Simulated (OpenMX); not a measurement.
**OsSi: 7 runs along one coordinate**

System: OsSi (2 atoms in the cell).
Method: Kohn-Sham DFT of a periodic cell, PBE, OpenMX 2013 PBE set, no spin polarisation (OpenMX 3.8.5).

The 7 runs differ only in the geometry, by an even scaling of the cell at fixed fractional positions. The structure derives from a Materials Project entry.

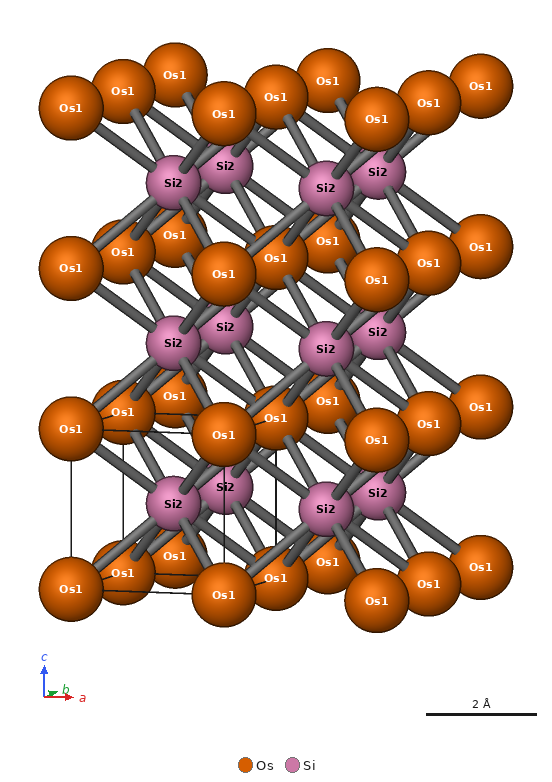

Figure 1. The structure of run 4 (ball-and-stick view of the cell of the calculation, repeated 2 × 2 × 3, seen slightly off an axis; atoms are numbered from 1 in the order of the input).

## Input of run 4
```
System.CurrrentDirectory             ./
System.Name                          SiOs
DATA.PATH                            ./DFT_DATA13
level.of.stdout                      1
level.of.fileout                     0
Species.Number                       2
<Definition.of.Atomic.Species
  Os  Os7.0-s3p2d2f1         Os_PBE13
  Si  Si7.0-s2p2d1           Si_PBE13
Definition.of.Atomic.Species>

Atoms.Number                         2
Atoms.SpeciesAndCoordinates.Unit     FRAC
<Atoms.SpeciesAndCoordinates
    1  Os    0.0000000000    0.0000000000    0.0000000000   7.000  7.000
    2  Si    0.5000000000    0.5000000000    0.5000000000   2.000  2.000
Atoms.SpeciesAndCoordinates>

Atoms.UnitVectors.Unit               Ang
<Atoms.UnitVectors
     2.9377890000    0.0000000000    0.0000000000
     0.0000000000    2.9377890000    0.0000000000
     0.0000000000    0.0000000000    2.9377890000
Atoms.UnitVectors>

scf.XcType                           GGA-PBE
scf.SpinPolarization                 off
scf.ElectronicTemperature            580.226
scf.energycutoff                     350.0
scf.maxIter                          100
scf.EigenvalueSolver                 band
scf.Kgrid                            9 9 9
scf.Mixing.Type                      rmm-diisk
scf.Init.Mixing.Weight               0.05
scf.Min.Mixing.Weight                0.001
scf.Max.Mixing.Weight                0.3
scf.Mixing.History                   25
scf.Mixing.StartPulay                8
scf.criterion                        1.0e-8
scf.stress.tensor                    on
MD.Type                              nomd
```

Command:
```bash
openmx SiOs.dat -nt 1 > SiOs.std
```

Lattice vectors (Å) and fractional positions of run 4:
```
   2.937789    0.000000    0.000000
   0.000000    2.937789    0.000000
   0.000000    0.000000    2.937789
Os  0.000000  0.000000  0.000000
Si  0.500000  0.500000  0.500000
```

Run 3 has the same physical settings and fractional positions; its lattice vectors (Å) are:
```
   2.918072    0.000000    0.000000
   0.000000    2.918072    0.000000
   0.000000    0.000000    2.918072
```

## Results, with one run withheld

| run | volume per atom (Å³) | free energy per atom, from the lowest run given (meV) |
| --- | --- | --- |
| 1 | 11.917 | 102.67 |
| 2 | 12.170 | 58.85 |
| 3 | 12.424 | ? |
| 4 | 12.677 | 8.84 |
| 5 | 12.931 | 0.00 |
| 6 | 13.185 | 0.54 |
| 7 | 13.438 | 9.09 |

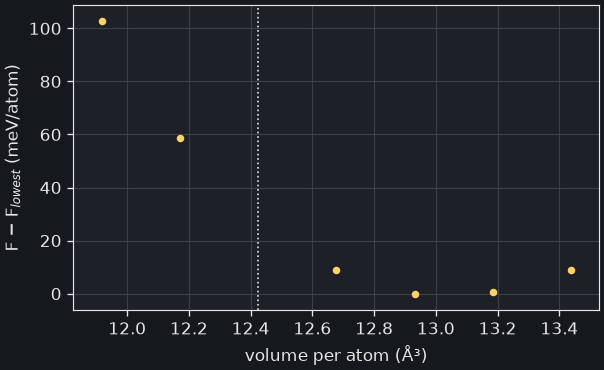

Figure 2. Free energy per atom of the runs given; the dotted line marks run 3.

What should run 3 give?

A cubic polynomial in V^(−2/3) (the Birch–Murnaghan form), fitted to the 6 runs given, misses them by at most 0.05 meV per atom. With x = V^(−2/3) − 0.18370 Å⁻², it reads F = 7.589 + 5238.6 x + 8.2126e+05 x² + 2.2904e+06 x³ (meV per atom). At run 3 it gives 27.96 meV per atom, and the run itself gives 28.04. The fit has its minimum at 13.044 Å³ per atom, where V d²F/dV² gives 284 GPa: the bulk modulus at this level, since symmetry fixes the shape and the positions.

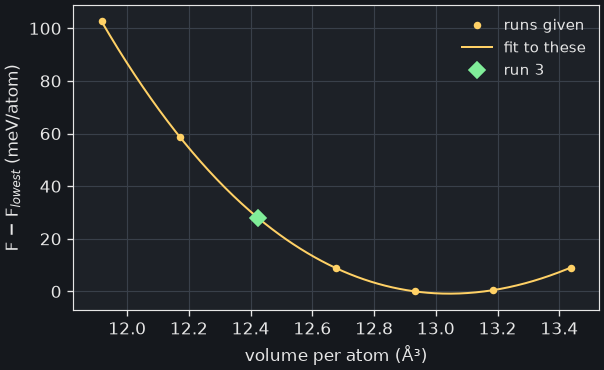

Figure 3. The fit and the withheld run.

## Some lines of the output (run 3)
```
[...]
  Cell_Volume =    167.681204162986 (Bohr^3)
        Total energy (Hartree) at MD = 1
   kloop=0
   kloop=1
   kloop=364
```

Notes: Spin–orbit coupling is left out, which matters for Os. With a small basis of atomic orbitals these values can differ much from converged plane-wave results.

Run times: 7 timed runs behind this (PBE single point; inputs of 2 atoms) took 89 s to 1.9 min of wall time each (median 1.8 min), on one thread of Arm Neoverse V2. The hosts were shared with other jobs, which can slow a run.
